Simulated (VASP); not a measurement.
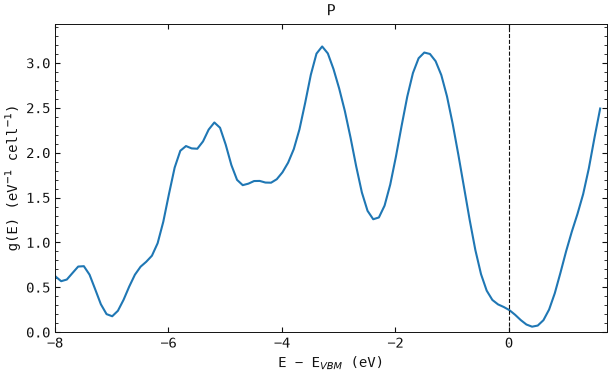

Density of states. Energies are counted from the top of the valence band. The DOS curve is built from the levels of the k mesh with Gaussians 0.55 eV wide, which also blur the band edges; ripples of that width can come from the mesh.

Structure: a single layer of P, 4 atoms in the cell.

Computed with VASP: LDA, VASP PAW LDA potentials, release 64 (P), no spin polarisation, no spin-orbit coupling, 8×1×6 k mesh, 520 eV cutoff.

Question: Is there a gap at the Fermi level, and how wide?

Answer: There is a gap; over the k points computed it is 0.84 eV (direct to within 0.02 eV).

LDA, GGA and most meta-GGA functionals understate gaps.

The LDA band structure behind this (4 atoms in its input) took 8 min (wall time) on one MPI rank of Intel Xeon Platinum 8488C (Sapphire Rapids). Command: `mpirun -np 1 vasp_std > vasp.out`. The host was shared, so the time is rough.
